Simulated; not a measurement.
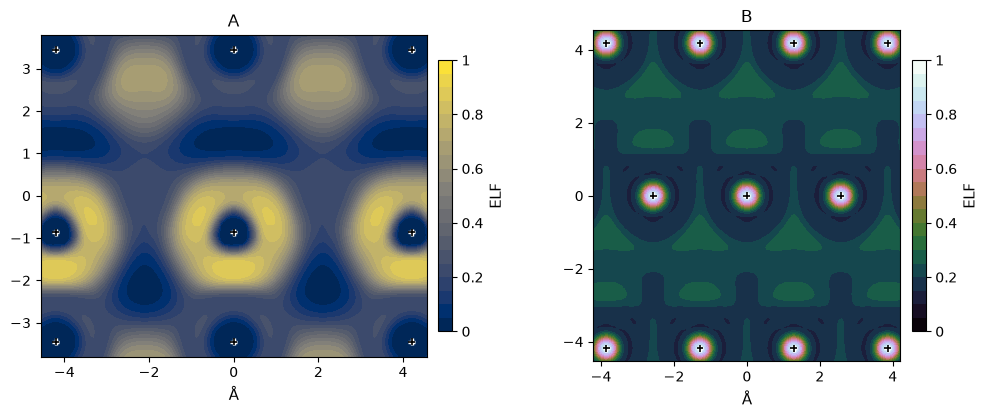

The ELF of 2 systems, each on a plane through atoms (crosses mark nuclei in the plane).

The calculation used DFT PBE, scalar-relativistic, plane waves, PAW.

System 1: Cu, the (001) plane of the conventional cell. Space group Cmcm; a point of a scan over the structure, not its minimum; a structure from a database of computed crystals, not necessarily the ambient phase; computed pressure about −11 GPa in this cell; computed without spin polarisation; PAW files of the earlier set (soft_1).

System 2: InP, the (100) plane of the conventional cell. Space group P6₃mc; a structure from a database of computed crystals, not necessarily the ambient phase; PAW files of the earlier set (soft_1).

```xyz
4
Lattice="4.2077 0.0000 0.0000 -2.1038 3.6440 0.0000 0.0000 0.0000 6.9024" Properties=species:S:1:pos:R:3 pbc="T T T"
In    2.1039    1.2146    3.4519
In    0.0000    2.4293    0.0007
P     2.1039    1.2146    6.0389
P     0.0000    2.4293    2.5877
```

**Which map belongs to which system?**

Panel A is system 2, InP: the plane holds In and P. In–P (2.59 Å): the ELF peaks at about 0.90 in the valence shell of P, 0.8 Å from its nucleus, and is about 0.55 at the midpoint. Panel B is system 1, Cu: the plane holds Cu. Cu–Cu (2.57 Å): the ELF is about 0.20 at the midpoint; no shared electron pair shows on this line.

Wall times: PBE single point (2 atoms), 40 s on 2 threads of Arm Neoverse V1; PBE cell relaxation (4 atoms), 70 s on one thread of Arm Neoverse N1. Launch command of the longer: `dft run input.yaml --threads 1 --pin off --max-ram 2048MiB --backend cpu --events-out ev --progress --plain --runs-dir out`. Each time covers all that its run computed. The hosts were shared, and the program was a development build.
